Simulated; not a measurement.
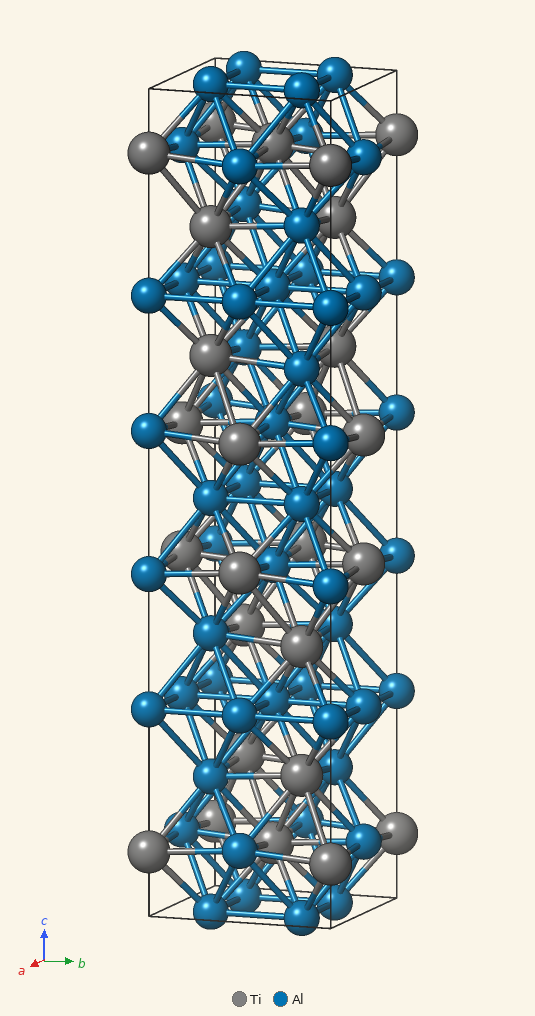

A ball-and-stick rendering, viewed slightly off an axis. The wireframe shows the conventional unit cell. Cell: a = 5.486 Å, b = 5.754 Å, c = 24.878 Å, α = 90.00°, β = 90.00°, γ = 90.00°.

- The compound is TiAl₂.
- Space group: Fddd (No. 70). Lattice: face-centred orthorhombic.
- There are 48 atoms in the cell: 16 Ti, 32 Al.
- Coordination numbers (contacts within bonding distance): Ti 12 and Al 12.

Source of the structure: a structure listed in the Materials Project. Later steps of the study changed the cell or its atoms. It was set up as input for a calculation with the program.

Run time: the r2SCAN cell relaxation behind this was stopped at its time limit after 8.2 min of wall time on 2 threads of virtual AMD Turin (Zen 5). Shared host; development build.
